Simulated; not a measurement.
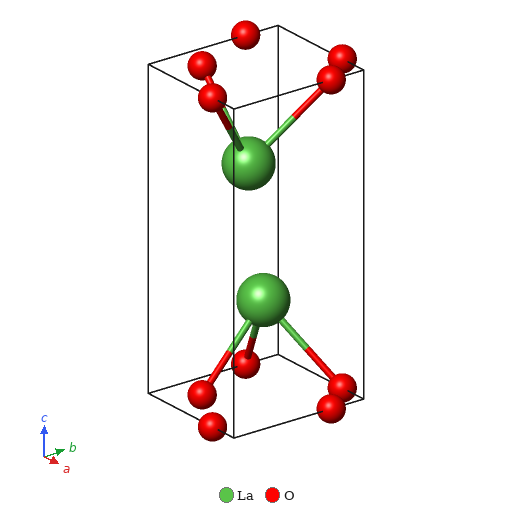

System: La₂O₃, space group P321 (No. 150). The picture shows the conventional cell.

Starting cell:
```
CELL_PARAMETERS angstrom
3.93000 0.00000 0.00000
-1.96500 3.40350 0.00000
0.00000 0.00000 6.12000
ATOMIC_POSITIONS crystal
La 0.33333 0.66667 0.25000
La 0.66667 0.33333 0.75000
O 0.25000 0.25000 0.00000
O 0.75000 0.00000 0.00000
O 0.00000 0.75000 0.00000
```

Method: periodic Kohn-Sham DFT of a crystal at fixed atoms, scaled to the stated factor times the given cell; pressure positive in compression. Level: PBE.

method frozen-core PAW; relativity scalar; k mesh 6×6×4; occupations Fermi–Dirac; smearing width 0.02 eV; wave cutoff 420 eV; PAW set soft_2.

V(given) is 16.37 Å³/atom.

Describe the result: the pressure and largest field gradient Vzz against V/V(given). The V/V(given) takes the values 0.96, 0.99, 1.02, 1.06.

The pressure falls from 50.5 GPa at V/V(given) 0.96 to 30.6 GPa at 1.06. The largest field gradient Vzz falls from −18.468 1e21 V/m² at V/V(given) 0.96 to −19.965 1e21 V/m² at 1.06.

```csv
V/V(given),pressure (GPa),largest field gradient Vzz (1e21 V/m²)
0.96,50.5,-18.468
0.99,43.7,-19.167
1.02,37.6,-19.635
1.06,30.6,-19.965
```

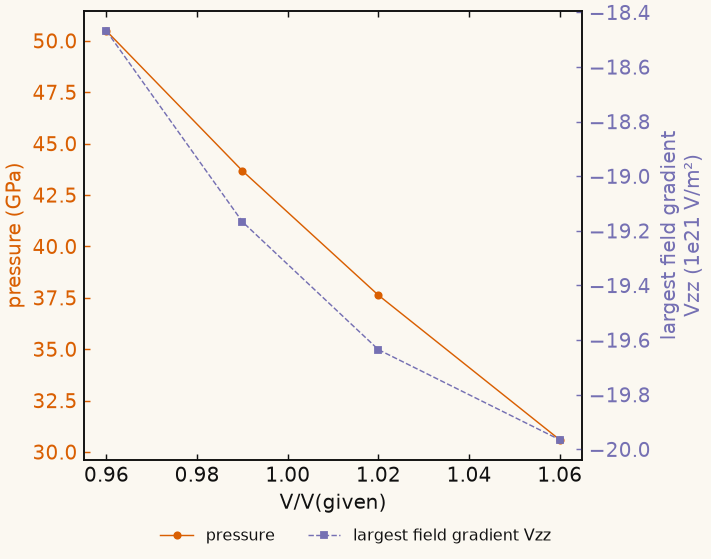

Limits of the calculation: field gradient without spin-orbit coupling on heavy atoms; no gap: field gradients move with the k mesh; no spin-orbit coupling on heavy atoms; the volumes run don't bracket the minimum of the energy, so any equilibrium value is extrapolated; the atomic fractions, and in a volume scan the shape, are frozen while scaling, which makes layered, chain and framework solids too stiff.

Run times: 4 timed runs behind this (inputs of 5 atoms) needed 3.1 to 3.5 s of wall time each, on 2 threads of Intel Xeon Platinum 8488C (Sapphire Rapids). Launch command: `dft run input.yaml --threads 2 --pin off --max-ram 6144MiB --backend cpu --events-out ev --progress --plain --runs-dir out`. The hosts were shared, and the program was a development build.
